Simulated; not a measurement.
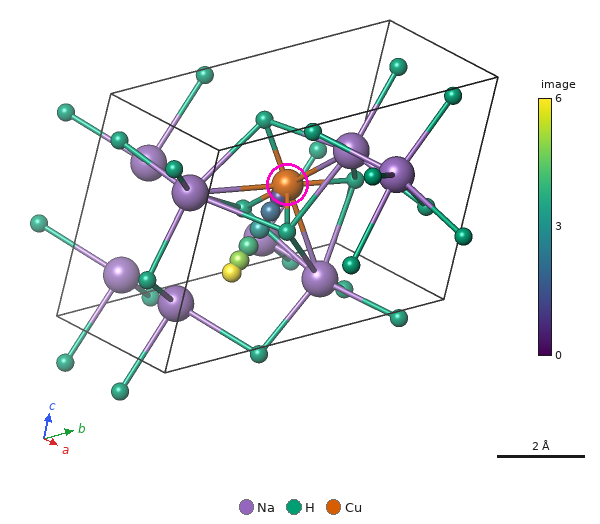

NEB run on a defect cell of composition Na8CuH8 (17 atoms in the cell). Images are numbered from 0 (start) to 6 (end). The start is drawn whole; smaller spheres mark the moving atoms (Cu) in the later images, joined by lines and coloured by the number of the image. The picture is a ball-and-stick view of the reduced simulation cell (origin moved), seen slightly off an axis. The moving atom is ringed, with any periodic copies. Lengths and directions refer to the drawn axes. Bonds to atoms that aren't drawn are left out.

These are results of DFT PBE, scalar-relativistic, plane waves, PAW, not measurements.

Input file:
```yaml
crystal:
  lattice:
    - [0.0, 4.8309073878, -4.8309073878]
    - [4.8309073878, 4.8309073878, 0.0]
    - [4.8309073878, 0.0, -4.8309073878]
  atoms:
    - { symbol: Na, position: [0.4409090866, 0.5169749103, 0.018443548] }
    - { symbol: Na, position: [0.4984636849, -0.002391222, 0.0011717325] }
    - { symbol: Na, position: [1.0193749964, 0.5187354069, 0.017185362] }
    - { symbol: Na, position: [1.0171782867, -0.0585854427, 0.0182226085] }
    - { symbol: Na, position: [0.4980463318, 0.5012266034, 0.4975719749] }
    - { symbol: Na, position: [0.4984754379, -0.0021973799, 0.4973973817] }
    - { symbol: Na, position: [1.0186775908, 0.5182846789, 0.4412888699] }
    - { symbol: Na, position: [1.0017928735, -0.0026343938, 0.497729092] }
    - { symbol: H, position: [0.2498907059, 0.7497953266, 0.247251113] }
    - { symbol: H, position: [0.2476968756, 0.2478642502, 0.2501450542] }
    - { symbol: H, position: [0.748469497, 0.7474831587, 0.2498549458] }
    - { symbol: H, position: [0.7726687291, 0.2730936812, 0.1749468496] }
    - { symbol: H, position: [0.2501092941, 0.7502046734, 0.747845924] }
    - { symbol: H, position: [0.1744704382, 0.2759113068, 0.7729879512] }
    - { symbol: H, position: [0.7754261237, 0.6750950986, 0.7729451093] }
    - { symbol: H, position: [0.7728272416, 0.2731764761, 0.7758191757] }
    - { symbol: Cu, position: [0.8737582987, 0.3744950469, 0.8743506128] }
basis:
  ecutwfc: 420
  xc_grid: 2
kpoints:
  mp_grid: { grid: [2, 2, 2], shift: [0.0, 0.0, 0.0] }
hamiltonian:
  xc: pbe
scf:
  occupations: { method: gaussian, width: 0.02 }
output:
  forces: true
neb:
  images: 5
  f_tol: 0.05
  max_iterations: 70
  order_check: false
  final_atoms:
    - { symbol: Na, position: [0.4972441954, 0.5015363151, 0.002391222] }
    - { symbol: Na, position: [0.4968875716, -0.0017928735, 0.0026343938] }
    - { symbol: Na, position: [0.9936754397, 0.5015245621, 0.0021973799] }
    - { symbol: Na, position: [0.9768154525, -0.0171782867, 0.0585854427] }
    - { symbol: Na, position: [0.4968449101, 0.5019536682, 0.4987733966] }
    - { symbol: Na, position: [0.5552957654, -0.0193749964, 0.4812645931] }
    - { symbol: Na, position: [0.9763275449, 0.5590909134, 0.4830250897] }
    - { symbol: Na, position: [0.9782511395, -0.0186775908, 0.4817153211] }
    - { symbol: H, position: [0.2469371455, 0.7501092941, 0.2502046734] }
    - { symbol: H, position: [0.2234663316, 0.2245738763, 0.3249049014] }
    - { symbol: H, position: [0.7481598915, 0.7498907059, 0.2497953266] }
    - { symbol: H, position: [0.7458076016, 0.251530503, 0.2525168413] }
    - { symbol: H, position: [0.2233696962, 0.8255295618, 0.7240886932] }
    - { symbol: H, position: [0.2207092599, 0.2273312709, 0.7269063188] }
    - { symbol: H, position: [0.74570618, 0.7523031244, 0.7521357498] }
    - { symbol: H, position: [0.8218228933, 0.2271727584, 0.7268235239] }
    - { symbol: Cu, position: [1.1226039584, 0.1262417013, 0.6255049531] }
```

Command:
```bash
dft run input.yaml --threads 4 --pin off --max-ram 8192MiB --backend cpu --events-out ev --progress --plain --runs-dir out
```

**What moves, how far, and at what cost in energy?**

The Cu atom travels furthest, 2.40 Å from end to end, along [1 −1 −1], on a straight line. At the highest image its nearest neighbour (H) is 1.59 Å away, against 1.68 Å at the start, and the surrounding atoms stand up to 0.30 Å off the mean of their end positions. The two ends have the same energy, and the highest point, image 3, lies 0.60 eV above the start. The band converged in 6 iterations. The largest component of the band force went from 2.8 to 0.026 eV/Å. The climbing image converged on the top of the path. Its curvatures weren't checked.

Limits of the set-up: the k-point mesh may be coarse for a cell with partly filled bands; the periodic images lie only 6.8 Å apart, so the values are limited by the cell's size.

Run time: the PBE path search behind this (17 atoms in its input) took 74 s (wall time) on 4 threads of Arm Neoverse V1, with a peak memory of 1.2 GiB. The host was shared with other jobs. The program was a development build.
